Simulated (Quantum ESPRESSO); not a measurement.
# Hg (P6_3/mmc) in Quantum ESPRESSO: convergence with SCF threshold

Aim: find how far SCF threshold must go before the results for Hg settle, at PBEsol. This setting moves, with any that are tied to it; all else stays.

All numbers are computed with Quantum ESPRESSO 7.5; they aren't measurements. Logs are shortened: lines on timing, memory, paths and dates and some standing lists are left out, and cuts for length are marked.

### 1 The crystal as given

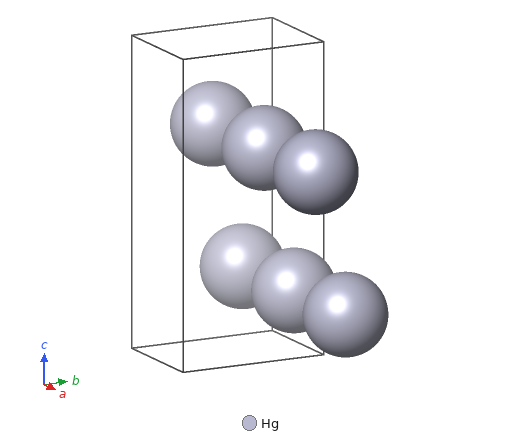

The structure, seen slightly off an axis (mercury light grey).

### 2 With SCF threshold 0.001 Ry

File pw.in:

```
&CONTROL
  calculation = 'scf'
  prefix = 'pwscf'
  outdir = './tmp'
  pseudo_dir = './pseudo'
  tprnfor = .true.
  tstress = .true.
  disk_io = 'nowf'
/
&SYSTEM
  ibrav = 0
  nat = 2
  ntyp = 1
  ecutwfc = 88
  nbnd = 28
  occupations = 'smearing'
  smearing = 'fd'
  degauss = 0.00999582
/
&ELECTRONS
  conv_thr = 0.001
  electron_maxstep = 120
  mixing_beta = 0.5
/
ATOMIC_SPECIES
Hg   200.5920 Hg.upf
CELL_PARAMETERS angstrom
   3.4618096384    0.0000000000    0.0000000000
  -1.7309048192    2.9980150899    0.0000000000
   0.0000000000    0.0000000000    5.4875482800
ATOMIC_POSITIONS crystal
Hg     0.3333333333    0.6666666667    0.2500000000
Hg     0.6666666667    0.3333333333    0.7500000000
K_POINTS automatic
9 9 5 0 0 0
```

Potentials or basis: PseudoDojo 0.4 SR PBEsol stringent.

Started as:

```bash
$ OMP_NUM_THREADS=1 pw.x -in pw.in > pw.out
```

pw.out:

```text
This program is part of the open-source Quantum ESPRESSO suite
     for quantum simulation of materials; please cite
[... 9 lines left out ...]
     --------------------
     sticks:   dense  smooth     PW     G-vecs:    dense   smooth      PW
     Sum        1039    1039    301                42895    42895    6681

     Using Slab Decomposition

     bravais-lattice index     =            0
     lattice parameter (alat)  =       6.5419  a.u.
     unit-cell volume          =     384.3368 (a.u.)^3
     number of atoms/cell      =            2
     number of atomic types    =            1
     number of electrons       =        40.00
     number of Kohn-Sham states=           28
     kinetic-energy cutoff     =      88.0000  Ry
     charge density cutoff     =     352.0000  Ry
     scf convergence threshold =      1.0E-03
     mixing beta               =       0.5000
     number of iterations used =            8  plain     mixing
     Exchange-correlation= PBESOL
                           (   1   4  10   8   0   0   0)

     celldm(1)=   6.541872  celldm(2)=   0.000000  celldm(3)=   0.000000
     celldm(4)=   0.000000  celldm(5)=   0.000000  celldm(6)=   0.000000

     crystal axes: (cart. coord. in units of alat)
               a(1) = (   1.000000   0.000000   0.000000 )
               a(2) = (  -0.500000   0.866025   0.000000 )
               a(3) = (   0.000000   0.000000   1.585168 )

     reciprocal axes: (cart. coord. in units 2 pi/alat)
               b(1) = (  1.000000  0.577350 -0.000000 )
               b(2) = (  0.000000  1.154701  0.000000 )
               b(3) = (  0.000000 -0.000000  0.630848 )

     PseudoPot. # 1 for Hg read from file:
     Hg.upf
     Pseudo is Norm-conserving + core correction, Zval = 20.0
     Generated using ONCVPSP code by D. R. Hamann
     Using radial grid of 1246 points,  7 beta functions with:
                l(1) =   0
                l(2) =   0
                l(3) =   1
                l(4) =   1
                l(5) =   2
                l(6) =   2
                l(7) =   3

     atomic species   valence    mass     pseudopotential
     Hg               20.00   200.59200     Hg( 1.00)

     24 Sym. Ops., with inversion, found (12 have fractional translation)

   Cartesian axes

     site n.     atom                  positions (alat units)
         1        Hg     tau(   1) = (  -0.0000000   0.5773503   0.3962919  )
         2        Hg     tau(   2) = (   0.5000000   0.2886751   1.1888757  )

     number of k points=    36  Fermi-Dirac smearing, width (Ry)=  0.0100
                       cart. coord. in units 2pi/alat
        k(    1) = (   0.0000000   0.0000000   0.0000000), wk =   0.0049383
        k(    2) = (   0.0000000   0.0000000   0.1261696), wk =   0.0098765
        k(    3) = (   0.0000000   0.0000000   0.2523393), wk =   0.0098765
        k(    4) = (   0.0000000   0.1283001   0.0000000), wk =   0.0296296
        k(    5) = (   0.0000000   0.1283001   0.1261696), wk =   0.0592593
        k(    6) = (   0.0000000   0.1283001   0.2523393), wk =   0.0592593
[... 28 lines left out ...]
        k(   35) = (   0.3333333   0.5773503   0.1261696), wk =   0.0197531
        k(   36) = (   0.3333333   0.5773503   0.2523393), wk =   0.0197531

     Dense  grid:    42895 G-vectors     FFT dimensions: (  40,  40,  64)

     Initial potential from superposition of free atoms

     starting charge      39.9999, renormalised to      40.0000
     Starting wfcs are   20 randomized atomic wfcs +    8 random wfcs

     Self-consistent Calculation

     iteration #  1     ecut=    88.00 Ry     beta= 0.50
     Davidson diagonalization with overlap
     ethr =  1.00E-02,  avg # of iterations =  5.0

     Threshold (ethr) on eigenvalues was too large:
     Diagonalizing with lowered threshold

     Davidson diagonalization with overlap
     ethr =  3.09E-05,  avg # of iterations =  4.6

     total energy              =    -663.62927507 Ry
     estimated scf accuracy    <       0.01234250 Ry

     iteration #  2     ecut=    88.00 Ry     beta= 0.50
     Davidson diagonalization with overlap
     ethr =  3.09E-05,  avg # of iterations =  2.0

     End of self-consistent calculation

          k = 0.0000 0.0000 0.0000 (  5359 PWs)   bands (ev):

  -103.3351-103.3347 -51.5834 -51.5704 -51.5704 -51.5674 -51.5674 -51.5672
     3.6637   4.2827   4.9352   4.9371   4.9371   5.0347   5.0347   5.1175
     5.1175   5.6325   5.6325   9.6588  10.5652  21.8985  21.8985  23.3068
    24.0910  24.0910  24.3781  24.9273

          k = 0.0000 0.0000 0.1262 (  5335 PWs)   bands (ev):

  -103.3351-103.3347 -51.5818 -51.5701 -51.5701 -51.5687 -51.5677 -51.5677
     3.8929   4.3249   4.8887   4.8887   4.9135   4.9958   4.9958   5.2253
     5.2253   5.6142   5.6142   7.8490  12.8156  22.0671  22.0671  22.7008
    23.3586  23.8481  23.8482  24.1520

          k = 0.0000 0.0000 0.2523 (  5371 PWs)   bands (ev):

  -103.3350-103.3348 -51.5778 -51.5728 -51.5694 -51.5694 -51.5684 -51.5684
     4.3802   4.4209   4.8699   4.8699   4.9184   4.9184   5.0655   5.3990
     5.3990   5.5401   5.5401   6.1360  15.8534  19.2319  22.5493  22.5493
    23.2320  23.2321  23.3917  23.7048

          k = 0.0000 0.1283 0.0000 (  5351 PWs)   bands (ev):

  -103.3351-103.3347 -51.5829 -51.5715 -51.5708 -51.5685 -51.5676 -51.5675
     3.8868   4.3736   4.8503   5.0113   5.0144   5.0548   5.0628   5.0782
     5.1049   5.5239   5.6498   9.7600  10.9430  19.6239  20.8819  22.3834
    24.2942  24.6919  24.9211  25.1299

          k = 0.0000 0.1283 0.1262 (  5347 PWs)   bands (ev):

  -103.3350-103.3347 -51.5815 -51.5711 -51.5705 -51.5698 -51.5680 -51.5679
     4.1046   4.4203   4.8451   4.9266   4.9442   4.9764   5.0643   5.2126
     5.2330   5.4959   5.6259   8.0991  13.0418  19.8357  21.1122  22.0868
    22.9538  23.3068  24.0107  24.3588

          k = 0.0000 0.1283 0.2523 (  5346 PWs)   bands (ev):

  -103.3349-103.3348 -51.5778 -51.5734 -51.5702 -51.5697 -51.5690 -51.5687
     4.5328   4.5550   4.8188   4.8752   4.9296   4.9843   4.9952   5.3403
     5.3918   5.5410   5.5661   6.4662  16.0069  19.2785  20.4681  21.4643
    21.7829  22.8179  23.0767  23.5526

          k = 0.0000 0.2566 0.0000 (  5365 PWs)   bands (ev):

  -103.3350-103.3347 -51.5814 -51.5741 -51.5717 -51.5714 -51.5685 -51.5682
     4.3709   4.4808   4.8906   4.9013   4.9894   5.0368   5.2165   5.2903
     5.3293   5.3357   5.6830  10.1037  11.9455  16.4271  19.3973  20.3835
    22.4738  22.8053  24.1415  24.5517

          k = 0.0000 0.2566 0.1262 (  5355 PWs)   bands (ev):

  -103.3350-103.3347 -51.5805 -51.5735 -51.5726 -51.5714 -51.5688 -51.5685
     4.4392   4.5363   4.8516   4.9144   5.0006   5.0771   5.2464   5.2773
     5.2981   5.4595   5.6484   8.7525  13.6385  16.7447  19.4086  19.6828
    22.3357  23.0528  23.2281  23.9182

          k = 0.0000 0.2566 0.2523 (  5340 PWs)   bands (ev):

  -103.3349-103.3348 -51.5783 -51.5754 -51.5718 -51.5705 -51.5700 -51.5694
     4.5538   4.6844   4.7316   4.8619   5.0543   5.1504   5.1570   5.2423
     5.4087   5.5490   6.0402   7.1778  16.0308  17.8619  17.8683  20.2653
    20.5039  21.7568  22.6490  23.1631

          k = 0.0000 0.3849 0.0000 (  5365 PWs)   bands (ev):

  -103.3349-103.3347 -51.5793 -51.5771 -51.5747 -51.5728 -51.5700 -51.5689
     4.4002   4.5100   4.6676   4.9003   5.0806   5.2115   5.2839   5.4554
     5.5200   5.7092   6.3095  10.6751  13.3397  13.6492  17.5198  18.2052
    20.0863  22.2972  22.9858  23.5660
[... 136 lines left out ...]
  -103.3348-103.3347 -51.5797 -51.5786 -51.5737 -51.5730 -51.5710 -51.5700
     4.5386   4.5418   4.8084   4.9344   5.0177   5.1298   5.1790   5.3091
     5.6377   5.7164   7.8991   8.9931  13.8459  14.6746  16.2440  16.8763
    19.0181  21.3840  24.8389  25.5311

          k = 0.2222 0.5132 0.0000 (  5347 PWs)   bands (ev):

  -103.3348-103.3347 -51.5782 -51.5763 -51.5762 -51.5747 -51.5725 -51.5718
     4.4851   4.6026   4.7050   4.8907   5.0788   5.1287   5.2349   5.5243
     5.6745   5.6745   8.5478  10.3265  13.0578  14.6112  15.6046  16.3450
    18.1911  18.5016  20.8191  26.3011

          k = 0.2222 0.5132 0.1262 (  5357 PWs)   bands (ev):

  -103.3348-103.3347 -51.5792 -51.5778 -51.5758 -51.5736 -51.5723 -51.5710
     4.4841   4.6232   4.7177   4.8454   4.9818   5.2339   5.2963   5.5252
     5.5652   5.7008   8.7617  10.4590  12.6458  13.8659  15.1071  17.1238
    17.8740  19.7618  22.0172  26.4076

          k = 0.2222 0.5132 0.2523 (  5352 PWs)   bands (ev):

  -103.3347-103.3347 -51.5801 -51.5795 -51.5751 -51.5738 -51.5710 -51.5702
     4.4873   4.5737   4.7886   4.8555   4.9876   5.2434   5.3129   5.3488
     5.6280   5.7072   9.3931  10.2518  12.2388  13.1119  14.9624  15.9920
    20.1181  21.4120  23.9770  25.3408

          k = 0.3333 0.5774 0.0000 (  5364 PWs)   bands (ev):

  -103.3347-103.3347 -51.5780 -51.5756 -51.5756 -51.5743 -51.5743 -51.5732
     4.4544   4.7572   4.7572   4.9737   4.9737   4.9985   5.3093   5.5824
     5.5824   5.6614   9.7166   9.7166  12.2780  15.8687  15.8687  16.5902
    17.0262  17.0262  20.1601  29.1403

          k = 0.3333 0.5774 0.1262 (  5337 PWs)   bands (ev):

  -103.3347-103.3347 -51.5778 -51.5778 -51.5775 -51.5737 -51.5722 -51.5722
     4.5407   4.6696   4.6696   5.0125   5.0420   5.0420   5.2882   5.5337
     5.6045   5.6045   9.9176   9.9176  12.5834  14.3469  14.3469  15.8457
    18.9042  18.9042  21.1676  28.4551

          k = 0.3333 0.5774 0.2523 (  5361 PWs)   bands (ev):

  -103.3347-103.3347 -51.5794 -51.5794 -51.5763 -51.5749 -51.5705 -51.5705
     4.5757   4.5757   4.7720   4.9988   5.1059   5.1059   5.2431   5.2858
     5.6382   5.6382  10.3752  10.3752  12.9879  12.9879  13.4076  14.5689
    21.1789  21.1790  23.2430  25.7672

     the Fermi energy is    10.9655 ev

!    total energy              =    -663.63177113 Ry
     estimated scf accuracy    <       0.00095081 Ry
     smearing contrib. (-TS)   =      -0.00161946 Ry
     internal energy E=F+TS    =    -663.63015168 Ry

     The total energy is F=E-TS. E is the sum of the following terms:
     one-electron contribution =    -323.32941183 Ry
     hartree contribution      =     169.00765664 Ry
     xc contribution           =    -108.96999364 Ry
     ewald contribution        =    -400.33840284 Ry

     convergence has been achieved in   2 iterations

     Forces acting on atoms (cartesian axes, Ry/au):

     atom    1 type  1   force =     0.00000000   -0.00000000    0.00000000
     atom    2 type  1   force =    -0.00000000    0.00000000    0.00000000

     Total force =     0.000000     Total SCF correction =     0.000000

     Computing stress (Cartesian axis) and pressure

          total   stress  (Ry/bohr**3)                   (kbar)     P=       77.16
   0.00052407  -0.00000000   0.00000000           77.09       -0.00        0.00
  -0.00000000   0.00052407   0.00000000           -0.00       77.09        0.00
   0.00000000   0.00000000   0.00052542            0.00        0.00       77.29

=------------------------------------------------------------------------------=
   JOB DONE.
=------------------------------------------------------------------------------=
```

Run time: 24 s. Hardware: 1 thread of Arm Neoverse V2, shared host; peak memory 0.17 GiB.

Results:

```
Free energy            : -9029.1702 eV
Pressure               : 7.7 GPa
Band gap on the k mesh : none (metal or under the smearing width)
```

### 3 With SCF threshold 0.0001 Ry

pw.in: that of step 2 with these lines changed.

```diff
@@ -20,3 +20,3 @@
 &ELECTRONS
-  conv_thr = 0.001
+  conv_thr = 0.0001
   electron_maxstep = 120
```

Potentials or basis: PseudoDojo 0.4 SR PBEsol stringent.

Started as:

```bash
$ OMP_NUM_THREADS=1 pw.x -in pw.in > pw.out
```

Run time: 34 s. Hardware: 1 thread of Arm Neoverse V2, shared host; peak memory 0.17 GiB.

Results:

| Quantity | Value |
| --- | --- |
| Free energy | -9029.1733 eV |
| Pressure | -3.1 GPa |
| Band gap on the k mesh | none (metal or under the smearing width) |

### 4 With SCF threshold 1e-05 Ry

pw.in: that of step 3 with these lines changed.

```diff
@@ -20,3 +20,3 @@
 &ELECTRONS
-  conv_thr = 0.0001
+  conv_thr = 1d-05
   electron_maxstep = 120
```

Started as:

```bash
$ OMP_NUM_THREADS=1 pw.x -in pw.in > pw.out
```

Run time: 34 s. Hardware: 1 thread of Arm Neoverse V2, shared host; peak memory 0.17 GiB.

Results:

| Quantity | Value |
| --- | --- |
| Free energy | -9029.1733 eV |
| Pressure | -3.1 GPa |
| Band gap on the k mesh | none (metal or under the smearing width) |

### 5 With SCF threshold 1e-06 Ry

pw.in: that of step 4 with these lines changed.

```diff
@@ -20,3 +20,3 @@
 &ELECTRONS
-  conv_thr = 1d-05
+  conv_thr = 1d-06
   electron_maxstep = 120
```

Started as:

```bash
$ OMP_NUM_THREADS=1 pw.x -in pw.in > pw.out
```

It took 46 s on 1 thread of Arm Neoverse V2, shared host; peak memory 0.17 GiB.

Results:

| Item | Value |
| --- | --- |
| Free energy | -9029.1733 eV |
| Pressure | -2.8 GPa |
| Band gap on the k mesh | none (metal or under the smearing width) |

### 6 With SCF threshold 1e-07 Ry

pw.in: that of step 5 with these lines changed.

```diff
@@ -20,3 +20,3 @@
 &ELECTRONS
-  conv_thr = 1d-06
+  conv_thr = 1d-07
   electron_maxstep = 120
```

Potentials or basis: PseudoDojo 0.4 SR PBEsol stringent.

Started as:

```bash
$ OMP_NUM_THREADS=1 pw.x -in pw.in > pw.out
```

Run time: 46 s. Hardware: 1 thread of Arm Neoverse V2, shared host; peak memory 0.17 GiB.

Results (log left out):

- Free energy: -9029.1733 eV
- Pressure: -2.8 GPa
- Band gap on the k mesh: none (metal or under the smearing width)

### 7 With SCF threshold 1e-08 Ry

pw.in: that of step 6 with these lines changed.

```diff
@@ -20,3 +20,3 @@
 &ELECTRONS
-  conv_thr = 1d-07
+  conv_thr = 1d-08
   electron_maxstep = 120
```

Started as:

```bash
$ OMP_NUM_THREADS=1 pw.x -in pw.in > pw.out
```

It took 53 s on 1 thread of Arm Neoverse V2, shared host; peak memory 0.17 GiB.

It converged, with:

* Free energy: -9029.1733 eV
* Pressure: -2.7 GPa
* Band gap on the k mesh: none (metal or under the smearing width)

### 8 With SCF threshold 1e-10 Ry

pw.in: that of step 7 with these lines changed.

```diff
@@ -20,3 +20,3 @@
 &ELECTRONS
-  conv_thr = 1d-08
+  conv_thr = 1d-10
   electron_maxstep = 120
```

Started as:

```bash
$ OMP_NUM_THREADS=1 pw.x -in pw.in > pw.out
```

Wall time 58 s (1 thread of Arm Neoverse V2, shared host); peak memory 0.17 GiB.

It converged, with:

| Quantity | Value |
| --- | --- |
| Free energy | -9029.1733 eV |
| Pressure | -2.7 GPa |
| Band gap on the k mesh | none (metal or under the smearing width) |

### 9 With SCF threshold 1e-12 Ry

pw.in: that of step 8 with these lines changed.

```diff
@@ -20,3 +20,3 @@
 &ELECTRONS
-  conv_thr = 1d-10
+  conv_thr = 1d-12
   electron_maxstep = 120
```

Potentials or basis: PseudoDojo 0.4 SR PBEsol stringent.

Started as:

```bash
$ OMP_NUM_THREADS=1 pw.x -in pw.in > pw.out
```

It took 64 s on 1 thread of Arm Neoverse V2, shared host; peak memory 0.17 GiB.

It converged, with:

| Property | Result |
| --- | --- |
| Free energy | -9029.1733 eV |
| Pressure | -2.7 GPa |
| Band gap on the k mesh | none (metal or under the smearing width) |

### 10 Summary

| SCF threshold | energy less the tightest run, at zero smearing (meV/atom) | pressure (GPa) | SCF cycles | CPU time (s) | peak memory (GiB) |
| --- | --- | --- | --- | --- | --- |
| 0.001 Ry | 1.41 | 7.72 | 2 | 24 | 0.17 |
| 0.0001 Ry | 0.00 | -3.06 | 4 | 34 | 0.17 |
| 1e-05 Ry | 0.00 | -3.06 | 4 | 34 | 0.17 |
| 1e-06 Ry | 0.00 | -2.79 | 6 | 46 | 0.17 |
| 1e-07 Ry | 0.00 | -2.79 | 6 | 46 | 0.17 |
| 1e-08 Ry | 0.00 | -2.69 | 7 | 53 | 0.17 |
| 1e-10 Ry | 0.00 | -2.72 | 8 | 58 | 0.17 |
| 1e-12 Ry | 0.00 | -2.72 | 9 | 64 | 0.17 |

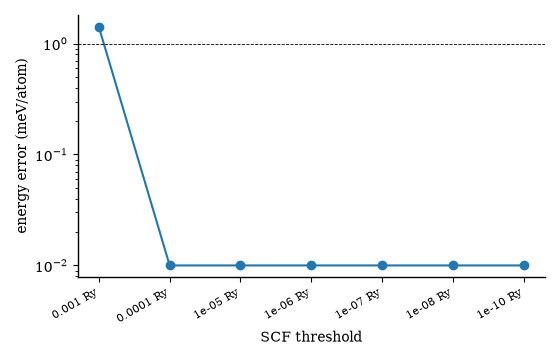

Size of the energy error against the tightest run, which is left out; errors under 0.01 meV/atom are drawn at 0.01, and the dashed line marks 1 meV/atom.

Against the tightest run, the energy stays within 1 meV/atom from 0.0001 Ry on; the pressure stays within 0.1 GPa from 1e-06 Ry on. The tightest run that finished is the yardstick and may itself not be fully converged.
